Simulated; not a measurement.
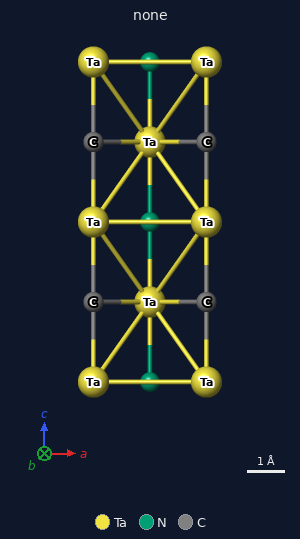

Crystalline Ta2CN (set up in P4/mmm), relaxed (cell and atoms) with several dispersion corrections. The picture shows the result with none. Style: ball-and-stick. Shown: the cell of the calculation, repeated 1 × 1 × 2 with one cell outlined, along the b axis.

Computed with an electronic-structure code: PBEsol, built-in PAW. Settings: plane-wave cutoff 420 eV; k-point mesh 8 × 8 × 6; occupations fermi-dirac; smearing width 0.05 eV; no spin polarisation; cell and atoms relaxed; force threshold 0.01 eV/Å.

```json
{"dispersion correction": "none", "volume (Å³/atom)": "10.698", "a (Å)": "3.115", "c (Å)": "4.410"}
{"dispersion correction": "D4", "volume (Å³/atom)": "10.618", "a (Å)": "3.107", "c (Å)": "4.399"}
{"dispersion correction": "D3(BJ)-ATM", "volume (Å³/atom)": "?", "a (Å)": "?", "c (Å)": "?"}
{"dispersion correction": "D3(BJ)", "volume (Å³/atom)": "10.486", "a (Å)": "3.094", "c (Å)": "4.380"}
```

**Estimate the missing row from the others, and compare with the calculation.**

With D3(BJ)-ATM the volume falls between D3(BJ) (10.486) and D4 (10.618). The calculation gives 10.531 Å³/atom (a = 3.099 Å, c = 4.387 Å). In order of volume: D3(BJ) < D3(BJ)-ATM < D4 < none; the spread is 2.0 %.

Time and hardware: 4 timed runs behind this (inputs of 4 atoms) took 40 to 49 s of wall time each, on 2 threads of Intel Xeon at 2.5 GHz (Skylake/Cascade Lake). For example: PBEsol cell relaxation, 40 s; PBEsol+D3(BJ) cell relaxation, 43 s; PBEsol+D4 cell relaxation, 48 s. Each time covers all that its run computed. The hosts were shared with other jobs. The program was a development build.
